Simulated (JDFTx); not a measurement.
## A series of single points on Li

System: Li (2 atoms in the cell).
Method: Kohn-Sham DFT of a periodic cell, PBE, PseudoDojo-SR-PBE-0.5-standard, no spin polarisation (JDFTx 1.7.0 (patched build)).

The 7 runs differ only in the geometry, by an even scaling of the cell at fixed fractional positions. The structure derives from an entry of the Crystallography Open Database.

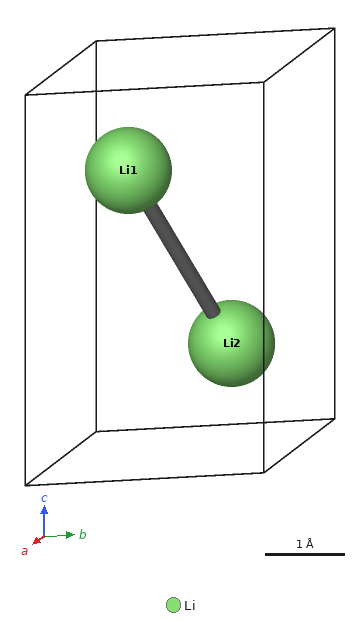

Figure 1. The structure of run 4 (ball-and-stick view of the cell of the calculation, seen slightly off an axis; atoms are numbered from 1 in the order of the input).

### Input of run 4
```
lattice \
    5.8789379737    -2.9394689869     0.0000000000 \
    0.0000000000     5.0913096326     0.0000000000 \
    0.0000000000     0.0000000000     9.6243751527
coords-type Lattice
ion Li     0.6666666667     0.3333333333     0.7500000000 1
ion Li     0.3333333333     0.6666666667     0.2500000000 1

ion-species pseudo/Li.upf
elec-cutoff 37 296
elec-ex-corr gga-PBE
kpoint-folding 10 10 5
elec-smearing Fermi 0.0018374661
elec-n-bands 8
electronic-SCF nIterations 100 energyDiffThreshold 1e-09
electronic-minimize nIterations 30 energyDiffThreshold 1e-7
forces-output-coords Cartesian

dump-name run.$VAR
dump End Ecomponents EigStats BandEigs Kpoints Forces Stress
```

Command:
```bash
jdftx -c 1 -i Li.in -o Li.out
```

Run 3 differs from it as follows:
```diff
-    5.8789379737    -2.9394689869     0.0000000000 \
-    0.0000000000     5.0913096326     0.0000000000 \
-    0.0000000000     0.0000000000     9.6243751527
+    5.8394808252    -2.9197404126     0.0000000000 \
+    0.0000000000     5.0571387397     0.0000000000 \
+    0.0000000000     0.0000000000     9.5597800846
```

### Results, with one run withheld

```csv
run,volume per atom (Å³),"free energy per atom, from the lowest run given (meV)",pressure (GPa)
1,20.063,0.00,0.10
2,20.490,0.07,−0.19
3,20.917,?,?
4,21.344,2.36,−0.69
5,21.771,4.46,−0.91
6,22.198,7.11,−1.11
7,22.625,10.28,−1.30
```

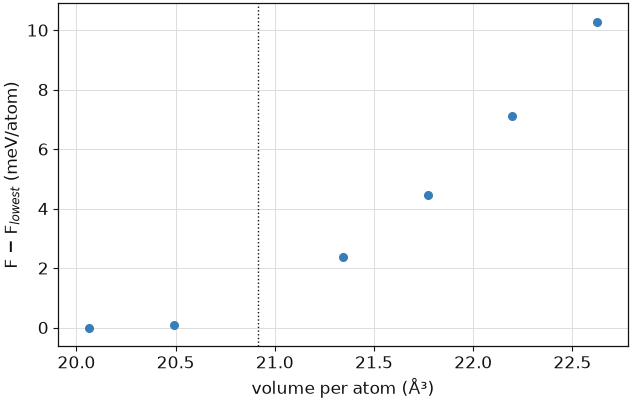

Figure 2. Free energy per atom of the runs given; the dotted line marks run 3.

Fit the runs given and predict run 3.

A cubic polynomial in V^(−2/3) (the Birch–Murnaghan form), fitted to the 6 runs given, misses them by under 0.01 meV per atom. With x = V^(−2/3) − 0.12980 Å⁻², it reads F = 2.532 − 1073.9 x + 1.1219e+05 x² − 2.4348e+05 x³ (meV per atom). At run 3 it gives 0.88 meV per atom, and the run itself gives 0.88. The slope of the fit gives a pressure −dF/dV of −0.43 GPa there, and the run prints −0.45 GPa. The fit has its minimum at 20.236 Å³ per atom, where V d²F/dV² gives 13.9 GPa. Cell shape and fractional positions are held, so this is the stiffness under even scaling; the relaxed bulk modulus wasn't computed.

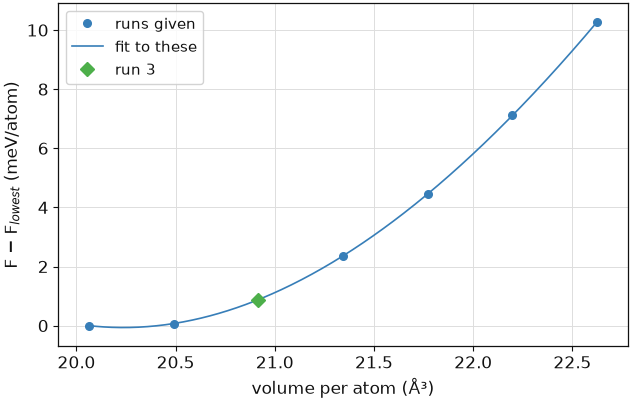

Figure 3. The fit and the withheld run.

### Some lines of the output (run 3)
```
[...]
unit cell volume = 282.31
     Etot =      -14.4083182829827230
        F =      -14.4085930934627360
	HOMO-LUMO gap: +0.000671
	Optical gap  : +0.029613 at state 14 ( [ +0.000000 +0.400000 +0.400000 ] spin 0 )
```

Run times: 7 timed runs behind this (PBE equation of state; inputs of 2 atoms) took 17 to 27 s of wall time each (median 25 s), on one thread of Arm Neoverse V2. The hosts were shared, so the times are rough.
